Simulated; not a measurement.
Co

```
CELL_PARAMETERS angstrom
2.53615 0.00000 0.00000
-1.26807 2.19637 0.00000
0.00000 0.00000 4.14298
ATOMIC_POSITIONS crystal
Co 0.33333 0.66667 0.74014
Co 0.66667 0.33333 0.25986
```

Space group P-3m1; a cell that goes back to a database of computed crystals (as listed there, or changed since), not necessarily the ambient phase; not relaxed (largest force 0.4 eV/Å); spin-polarised.

These are results of an electronic-structure code, Kohn-Sham DFT of a periodic cell, PBE0, built-in PAW, not measurements.

**Predict the valence pseudo-density, electron localisation function and spin density between the atoms.**

Co–Co (2.47 Å): ρ at the midpoint is about 0.34 e/Å³; the ELF is about 0.25 at the midpoint (no shared electron pair shows on this line).
Co–Co (2.60 Å): ρ is about 0.28 e/Å³ halfway; the ELF is about 0.30 at the midpoint (no localised pair shows between them).
The largest spin moments sit on Co: +2.0 μB (×2) in one cell of 2 atoms: parallel main moments (a ferromagnetic arrangement) in this solution. The cell of the calculation (2 atoms) carries 3.5 μB of net spin moment.

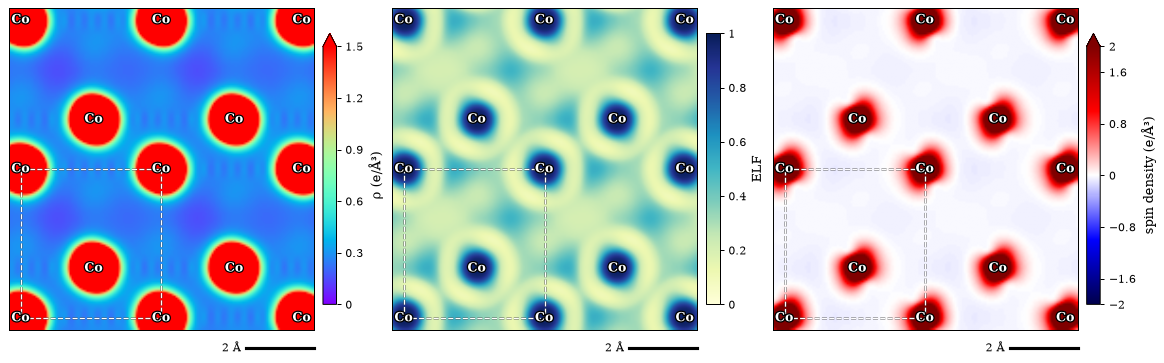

Computed valence pseudo-density, electron localisation function and spin density on the (110) plane of the conventional cell, in this order. 

The density is the valence pseudo-density of a PAW calculation; it isn't the true density close to the nuclei.

Timing: the PBE0 single point behind this (2 atoms in its input) needed 6.4 min of wall time on 2 threads of Intel Xeon at 2.5 GHz (Skylake/Cascade Lake), with a peak memory of 0.75 GiB. Command: `dft run input.yaml --threads 2 --pin off --max-ram 5632MiB --backend cpu --events-out ev --progress --plain --runs-dir out`. The host was shared, and the program was a development build.
